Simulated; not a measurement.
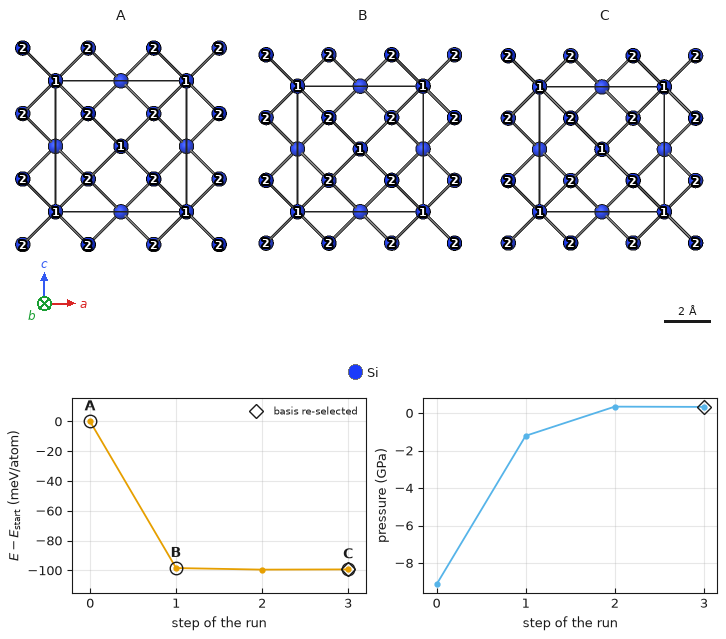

Frames of a relaxation of crystalline Si (a generated structure, set up in Fd-3m) (coarse preliminary run), marked on the history of the run. A ball-and-stick model of the conventional cell (4 times the calculation's cell), seen along the b axis. Lengths and directions refer to the drawn axes.

Case: Sn → Si on all its sites, cell and atoms relaxed.

Theory: DFT PBE, scalar-relativistic, plane waves, PAW. (plane-wave cutoff 420 eV; k-point mesh 6 × 6 × 6; occupations gaussian; smearing width 0.1 eV; no spin polarisation; cell and atoms relaxed; force threshold 0.05 eV/Å; at most 60 steps)

**What happens along the run?**

After 2 accepted moves (3 points after the start) the energy has fallen by 99.3 meV per atom. All forces vanish by symmetry, so only the cell relaxes. Pressure: −9.14 GPa at the start and 0.33 GPa at the end. The SCF was repeated once at an unchanged geometry on a basis and grid sized afresh for the cell, which shifted the energy by 0.1 meV per atom at most. No atom moves by more than 0.005 Å relative to the cell. The volume changes by −13.3 %, with a = b = c 5.732 → 5.465 Å (−4.7 %). Among the contacts that change: Si1–Si2 2.482 → 2.366 Å. The space group stays Fd-3m (No. 227). The run took 1.7 s on 1 thread of AMD EPYC 7R43 64-Core Processor (Zen 3), on a shared host, peak memory 0.33 GiB. From step 0 to 1: volume −11.8 %, energy −98.4 meV per atom. From step 1 to 3: volume −1.8 %, energy −0.9 meV per atom.
